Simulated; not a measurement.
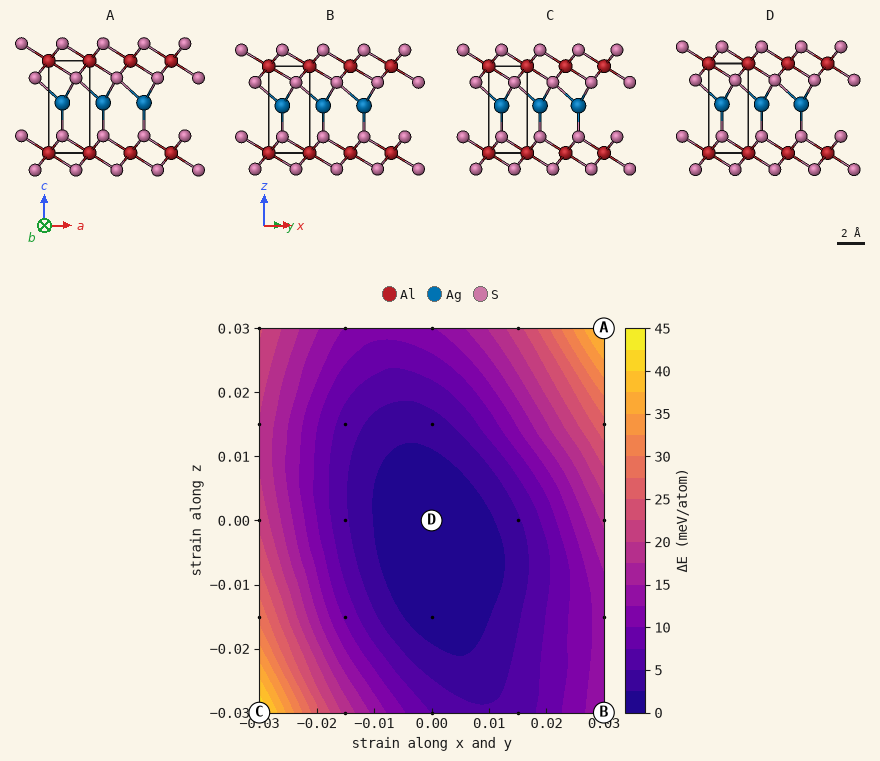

A crystal of AlAgS2 (P3m1): the cell is strained equally along x and y and separately along z, with the atoms kept at their fractional coordinates. x, y and z are the Cartesian axes of the input. The map is interpolated between the computed points (dots). The lettered frames are marked on it. Style: ball-and-stick. Shown: the cell of the calculation, repeated 3 × 2 × 1 with one cell outlined, along the b axis.

These are results of an electronic-structure code, DFT PBEsol, scalar-relativistic, plane waves, PAW, not measurements. Set-up: plane-wave cutoff 420 eV; k-point mesh 9 × 9 × 4; occupations gaussian; smearing width 0.05 eV; no spin polarisation. Energies (free energies at the smearing named) are counted from the cell as listed in its source, which wasn't relaxed.

Describe the energy landscape.

In pairs of (strain along x and y; strain along z): the lowest computed point lies at (0.000, 0.000) (0.0 meV/atom), the highest at (−0.030, −0.030) (42.5 meV/atom). The valley is tilted: raising the in-plane strain is made harder by raising the strain along z. Over the ranges scanned the energy rises more along the first axis, the in-plane strain. The pressure runs from −6.7 GPa at (0.030, 0.030) to 9.6 GPa at (−0.030, −0.030). The frames lie at A (0.030, 0.030): 39.3 meV/atom, B (0.030, −0.030): 14.3 meV/atom, C (−0.030, −0.030): 42.5 meV/atom, D (0.000, 0.000): 0.0 meV/atom.

Timing: 23 of the runs behind this (PBEsol single point; inputs of 4 atoms) took 3.2 to 4.2 s of wall time each (median 3.6 s), on one thread (processor not recorded). The program was a development build.
